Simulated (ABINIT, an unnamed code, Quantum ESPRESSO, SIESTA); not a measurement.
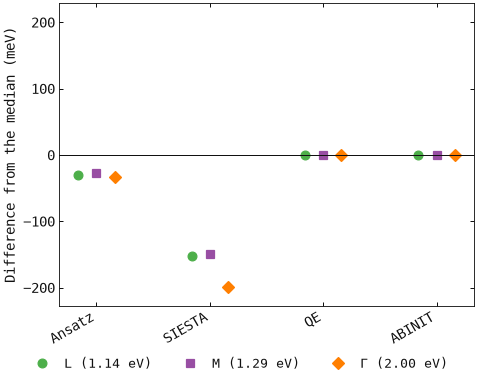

Lowest conduction level at each named k point, counted from the valence-band top at Γ, for CdI2-type HfS2, space group P-3m1, 3 atoms in the cell; a = 3.640 Å, c = 6.056 Å (hexagonal axes). Four programs ran PBEsol (no spin polarisation, no spin-orbit coupling) on the same cell and 6×6×4 k mesh. The plot shows each result less the median of the plane-wave runs, which the legend gives.

Q: What spread should one expect between these programs?

A: The plane-wave programs (unnamed code, ABINIT and Quantum ESPRESSO) agree within 33 meV at these points; their potentials differ as well, also in the shells treated as valence. SIESTA departs by up to −199 meV (at Γ).

| program | kind | valence electrons | L (eV) | M (eV) | Γ (eV) |
| --- | --- | --- | --- | --- | --- |
| unnamed code | plane waves | 38 | 1.114 | 1.264 | 1.962 |
| SIESTA | local basis | 24 | 0.991 | 1.141 | 1.796 |
| Quantum ESPRESSO | plane waves | 24 | 1.144 | 1.291 | 1.995 |
| ABINIT | plane waves | 24 | 1.144 | 1.291 | 1.995 |

Settings. Unnamed-code PAW, 420 eV cutoff, fixed occupations (unnamed code). PseudoDojo 0.4 standard (PBEsol files), TZP (energy shift 0.002 Ry) basis, Fermi-Dirac smearing of 0.05 eV (SIESTA 5.4.2). PseudoDojo 0.4.1 SR PBEsol standard, 789 eV cutoff, Fermi-Dirac smearing of 0.05 eV (Quantum ESPRESSO 7.5). PseudoDojo NC SR PBEsol v0.4.1 standard, 680 eV cutoff, Fermi-Dirac smearing of 0.05 eV (ABINIT 10.8.3 (patched build)).

Spin-orbit coupling is left out, which matters for Hf. LDA, GGA and most meta-GGA functionals understate gaps. The cell is a database's computed one. The unnamed code: the PAW data sets were made with another functional. SIESTA: the basis of atomic orbitals isn't converged, which shifts gaps and empty levels.

Wall-clock: PBEsol phonon run in the unnamed code, 2.3 min on 2 threads. The hosts were shared with other jobs. The unnamed code was a development build.
